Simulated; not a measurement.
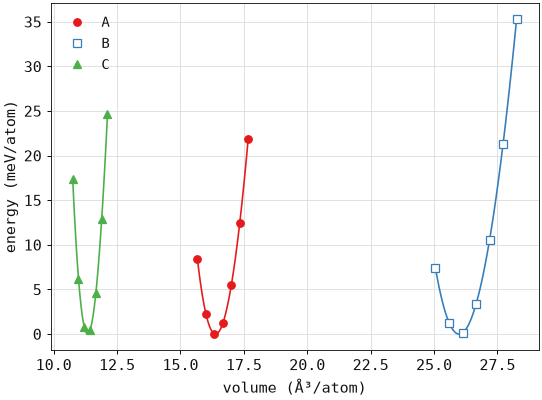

The figure shows the energy against volume, with one curve for each element, for Al, Cu and Sb (all in space group P6_3/mmc (No. 194)). The labels are replaced by letters.

Calculation: all-electron LAPW DFT, no spin polarisation; energies at scaled volumes of the given cell, shape and fractions fixed, counted from the fit's minimum, third-order Birch-Murnaghan fit. Level: PBEsol.

- occupations: Fermi–Dirac
- smearing width: 0.05 eV
- potentials: all electron LAPW, scalar relativistic

> Which letter stands for which compound?

A: Al; B: Sb; C: Cu.

Caveats: the atomic fractions, and in a volume scan the shape, are frozen while scaling, which makes layered, chain and framework solids too stiff.

Timing: 3 timed runs behind this (PBEsol equation of state; inputs of 2 atoms) took 28 to 73 s of wall time each, on one thread of various AMD EPYC and Intel Xeon processors. The hosts were shared, so the times are rough. The program was a development build.
